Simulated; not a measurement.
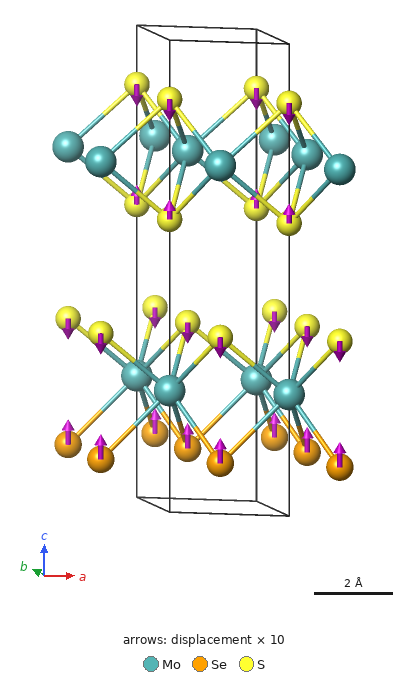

This is a relaxation of a crystal of Mo2SeS3 (built on the database structure type). The starting structure is drawn; purple arrows show the displacements (the part carried along by the change of the cell is left out), magnified 10 times.

The picture is a ball-and-stick view of the cell of the calculation, seen slightly off an axis.

Method: DFT, r2SCAN+rVV10, plane waves, PAW. (plane-wave cutoff 500 eV; k-point mesh 12 × 12 × 2; occupations fermi dirac; smearing width 0.02 eV; no spin polarisation; cell and atoms relaxed; force threshold 0.005 eV/Å)

Describe the change and its energy.

Answer. After 5 accepted moves (7 points after the start) the energy has fallen by 35.2 meV per cell of the calculation. Largest force component: 0.25 eV/Å at the start, 0.00043 eV/Å at the end. The pressure goes from 1.70 to 0.00 GPa. The line search rejected the trial step at point 1 of the run, counted from 0. The SCF was repeated once at an unchanged geometry on a basis and grid sized afresh for the cell, which shifted the energy by 1.1 meV per cell of the calculation at most. The atom that moves furthest relative to the cell is the Se atom (0.066 Å along +c). Largest moves by element: Se 0.066 Å, S 0.058 Å, Mo 0.003 Å. The volume changes by +4.5 %, with a = b 3.180 → 3.205 Å (+0.8 %), c 12.245 → 12.596 Å (+2.9 %). Near-neighbour distances that change, for instance: Mo–S 2.397 → 2.403 Å. The space group stays P3m1 (No. 156).

Run time: the r2SCAN+rVV10 relaxation behind this (6 atoms in its input) took 1.7 min of wall time on 4 threads of Arm Neoverse V1, with a peak memory of 0.8 GiB. Command: `dft run input.yaml --threads 4 --pin off --max-ram 5529MiB --backend cpu --events-out ev --progress --plain --runs-dir out`. The host was shared, so the time is rough. The program was a development build.
